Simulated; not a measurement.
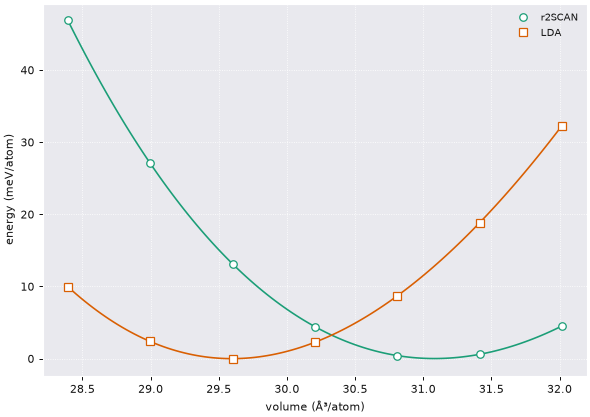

The picture above shows the energy against volume, with one curve for each functional, for Sb (space group R-3m).

Method: all-electron LAPW DFT, no spin polarisation; energies at scaled volumes of the given cell, shape and fractions fixed, counted from the fit's minimum, third-order Birch-Murnaghan fit. All runs: no spin polarisation.

| setting | value |
| --- | --- |
| k mesh | 8×8×8 |
| occupations | Fermi–Dirac |
| smearing width | 0.05 eV |
| potentials | all electron LAPW, scalar relativistic |

Give the values behind the plot as a table.

r2SCAN:
| volume (Å³/atom) | energy (meV/atom) |
| --- | --- |
| 28.39 | 46.86 |
| 29.00 | 27.05 |
| 29.60 | 13.12 |
| 30.21 | 4.42 |
| 30.81 | 0.41 |
| 31.41 | 0.59 |
| 32.02 | 4.52 |

LDA:
| volume (Å³/atom) | energy (meV/atom) |
| --- | --- |
| 28.39 | 9.96 |
| 29.00 | 2.38 |
| 29.60 | 0.00 |
| 30.21 | 2.27 |
| 30.81 | 8.69 |
| 31.41 | 18.81 |
| 32.02 | 32.26 |

Limits of the calculation: the atomic fractions, and in a volume scan the shape, are frozen while scaling, which makes layered, chain and framework solids too stiff.

Wall time of the runs with 2 atoms in the input: LDA equation of state, 1.8 min; r2SCAN equation of state, 2.1 min. They ran on one thread of Arm Neoverse V2. This isn't a like-for-like benchmark. The hosts were shared with other jobs. The program was a development build.
